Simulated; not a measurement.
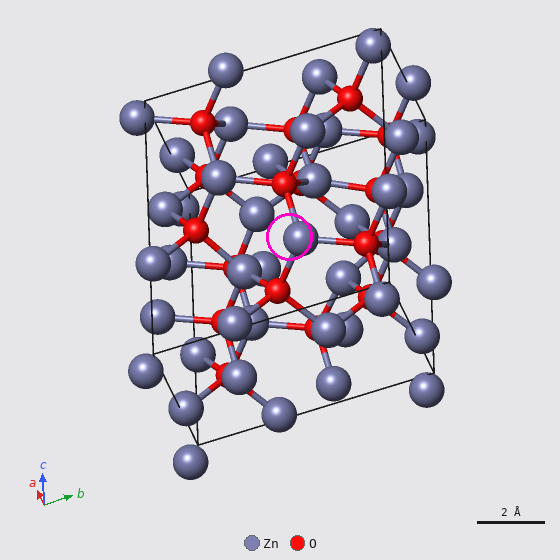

Ball-and-stick model, viewed from a general direction. Lines trace the edges of the supercell. The host is ZnO, in a cell of 36 sites, and the cell carries a charge of +1. A ring marks the defect's site.

Name the defect and give its surroundings.

Answer. An oxygen vacancy. Around the empty site lie four Zn at about 2.1 Å.

Electronic-structure method: DFT PBE, scalar-relativistic, plane waves, PAW. Parameters: plane-wave cutoff 420 eV, a 2×2×2 sampling of the Brillouin zone, Gaussian smearing of 0.02 eV, collinear spins.

Does the calculation give a net moment?

Answer. Yes, a net moment of 1.0 μB per cell in this solution.

The atoms were relaxed in the host's cell with DFT PBE, scalar-relativistic, plane waves, PAW.

Timing: the PBE relaxation behind this (35 atoms in its input) needed 3.4 min of wall time on 8 threads of Arm Neoverse N1, with a peak memory of 3.3 GiB. The machine was shared, so the time is rough. The program was a development build.
